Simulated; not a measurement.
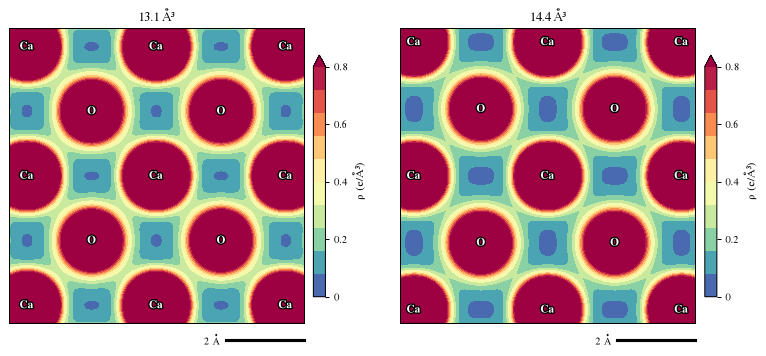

CaO. The valence pseudo-density of cells scaled evenly to different volumes (given per atom above each panel), on the (110) plane of each (indices in the axes of the cell below), at one length scale and on one colour scale.

A structure from a database of computed crystals, not necessarily the ambient phase.

Method: Kohn-Sham DFT of a periodic cell, PBEsol with D4, built-in PAW.

The density is the valence pseudo-density of a PAW calculation; it isn't the true density close to the nuclei.

The largest cell:

```cif
data_structure
_symmetry_space_group_name_H-M 'P 1'
_symmetry_Int_Tables_number 1
_cell_length_a 3.4439
_cell_length_b 3.4439
_cell_length_c 3.4439
_cell_angle_alpha 60.000
_cell_angle_beta 60.000
_cell_angle_gamma 60.000
_cell_volume 28.88
loop_
_atom_site_label
_atom_site_type_symbol
_atom_site_fract_x
_atom_site_fract_y
_atom_site_fract_z
_atom_site_occupancy
Ca1 Ca 0.00000 0.00000 0.00000 1
O1 O 0.50000 0.50000 0.50000 1
```

| volume (Å³/atom) | Ca–O contact in the plane (Å) | ρ at its midpoint (e/Å³) | pressure (GPa) | gap on the mesh (eV) | 
| --- | --- | --- | --- | --- |
| 13.05 | 2.354 | 0.287 | 3.2 | 3.52 | 
| 13.33 | 2.371 | ? | ? | ? | 
| 14.44 | 2.435 | 0.241 | −7.5 | 3.57 | 

Q: What values belong in the row with question marks?

A: Over the known rows ln ρ falls by 2.16 per Å of Ca–O distance (the line through the two), which gives 0.277 e/Å³ at 2.371 Å; the calculation gives 0.277 e/Å³. For the pressure, a straight line in volume between the neighbouring rows gives 1.0 GPa; the calculation gives 0.6, lower because pressure rises ever faster on compression. For the gap on the mesh, a straight line in volume between the neighbouring rows gives 3.53 eV; the calculation gives 3.54.

Cost: 3 timed runs behind this (PBEsol+D4 single point; inputs of 2 atoms) took 0.76 to 0.79 s of wall time each, on 2 threads of Arm Neoverse V2. Launch command: `dft run input.yaml --threads 2 --pin off --max-ram 5120MiB --backend cpu --events-out ev --progress --plain --runs-dir out`. The hosts were shared with other jobs. The program was a development build.
